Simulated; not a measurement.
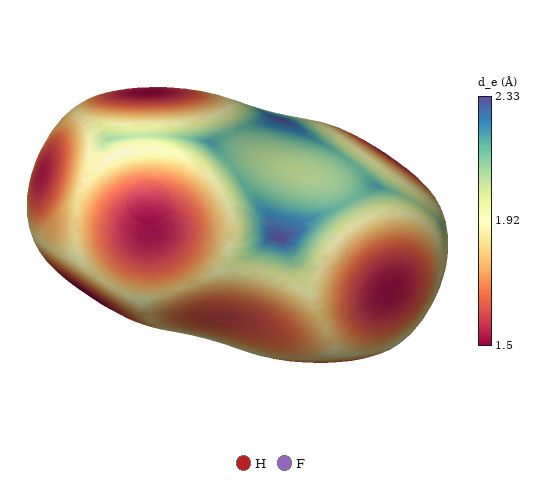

Hirshfeld surface computed for one HF2 unit (covalently bonded non-metal atoms) in KHF2 (I4/mcm, No. 140), coloured by d_e.

The surface is where the fragment's share of the procrystal density (the sum of the densities of spherically averaged neutral Hartree-Fock atoms) equals one half. d_i and d_e are the distances from the surface to the nearest nucleus inside and outside. X–H bonds are as in the structure, not normalised.

Origin of the cell: a calculation's input that goes back to an entry of the Crystallography Open Database (an earlier step may have relaxed or displaced it).

Space group I4/mcm (No. 140). a = 5.670 Å, b = 5.670 Å, c = 6.810 Å, α = 90.00°, β = 90.00°, γ = 90.00°
```
atom  site  symmetry       x       y       z
   K    4a       422  0.0000  0.0000  0.2500
   H    4d      m.mm  0.0000  0.5000  0.0000
   F    8h      m.2m  0.1408  0.6408  0.0000
```

What is the shortest distance from the fragment to an atom outside it?

Answer. F–K, 2.77 Å.

How is the surface shared among contacts (nearest atom inside ··· nearest atom outside)?

Answer. F···K 58 %, H···F 12 %, F···H 11 %, F···F 7.9 %, H···H 5.9 %, H···K 4.7 %. The surface faces 14 neighbours with more than 2 % of its area each: 8 K + 4 H + 2 F.

Give the size and shape of the surface.

Answer. It encloses about 23.6 Å³, has an area of about 43 Å² and a globularity of 0.94 (1 for a sphere).

The PBE single point behind this (16 atoms in its input) took 0.78 s on 4 threads (processor not recorded). Command: `dft run input.yaml --threads 4 --pin off --max-ram 5120MiB --backend cpu --events-out ev --progress --plain --runs-dir out`. The program was a development build.
